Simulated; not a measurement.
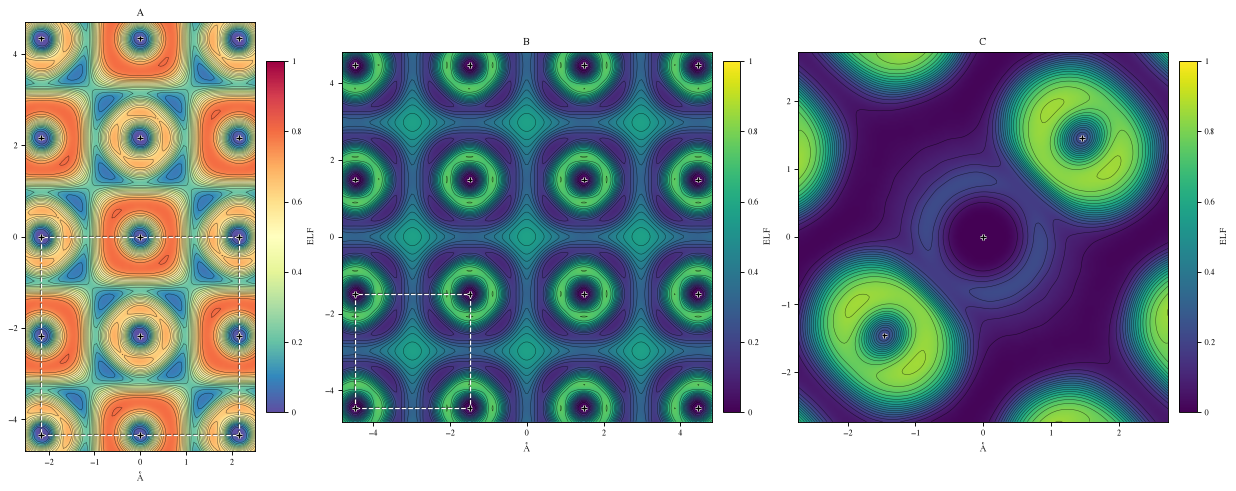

The ELF of 3 systems, each on a plane through atoms (crosses mark nuclei in the plane).

All numbers below come from DFT r2SCAN, scalar-relativistic, plane waves, PAW.

System 1: TiC, the (010) plane of the conventional cell. Space group Fm-3m; a cell that goes back to a database of computed crystals (as listed there, or changed since), not necessarily the ambient phase; computed without spin polarisation.

```yaml
crystal:
  lattice:
    - [4.33899, 0.00000, 0.00000]
    - [0.00000, 4.33899, 0.00000]
    - [0.00000, 0.00000, 4.33899]
  atoms:
    - { symbol: Ti, position: [0.00000, 0.00000, 0.00000] }
    - { symbol: Ti, position: [0.50000, 0.50000, 0.00000] }
    - { symbol: Ti, position: [0.50000, 0.00000, 0.50000] }
    - { symbol: Ti, position: [0.00000, 0.50000, 0.50000] }
    - { symbol: C, position: [0.50000, 0.00000, 0.00000] }
    - { symbol: C, position: [0.00000, 0.50000, 0.00000] }
    - { symbol: C, position: [0.00000, 0.00000, 0.50000] }
    - { symbol: C, position: [0.50000, 0.50000, 0.50000] }
```

System 2: SnO2, the (001) plane of the conventional cell. Space group P4₂/mnm; a cell that goes back to a database of computed crystals (as listed there, or changed since), not necessarily the ambient phase.

```
CELL_PARAMETERS angstrom
4.75982 0.00000 0.00000
0.00000 4.76006 0.00000
0.00000 0.00000 3.20071
ATOMIC_POSITIONS crystal
Sn 0.50000 0.50000 0.50000
Sn 0.00000 0.00000 0.00000
O 0.30586 0.30596 0.00000
O 0.80586 0.19404 0.50000
O 0.19414 0.80596 0.50000
O 0.69414 0.69404 0.00000
```

System 3: Ta, the (001) plane of the conventional cell. Space group P4/nmm; not relaxed (largest force 0.9 eV/Å); computed pressure about −10 GPa in this cell.

Match each panel to its system.

Answer. Panel A is system 1, TiC: the plane holds Ti and C. Ti–C (2.17 Å): the ELF peaks at about 0.80 in the valence shell of C, 0.7 Å from its nucleus, and is about 0.30 at the midpoint. Panel B is system 3, Ta: the plane holds Ta. Ta–Ta (2.98 Å): the ELF is about 0.30 at the midpoint. Panel C is system 2, SnO2: the plane holds Sn and O. Sn–O (2.06 Å): the ELF peaks at about 0.80 in the valence shell of O, 0.6 Å from its nucleus, and is about 0.25 at the midpoint; no shared electron pair shows on this line.

Cost: 3 timed runs behind this (inputs of 2 to 6 atoms) needed 46 s to 1.7 min of wall time each, on 1 to 2 threads of Intel Xeon at 2.5 GHz (Skylake/Cascade Lake) or Intel Xeon at 2.7 GHz. Among them: r2SCAN cell relaxation (6 atoms), 84 s on 2 threads; r2SCAN single point (4 atoms), 1.7 min on 2 threads. Launch command of the longest: `dft run input.yaml --threads 2 --pin off --max-ram 5120MiB --backend cpu --events-out ev --progress --plain --runs-dir out`. This isn't a like-for-like benchmark. The hosts were shared, and the program was a development build.
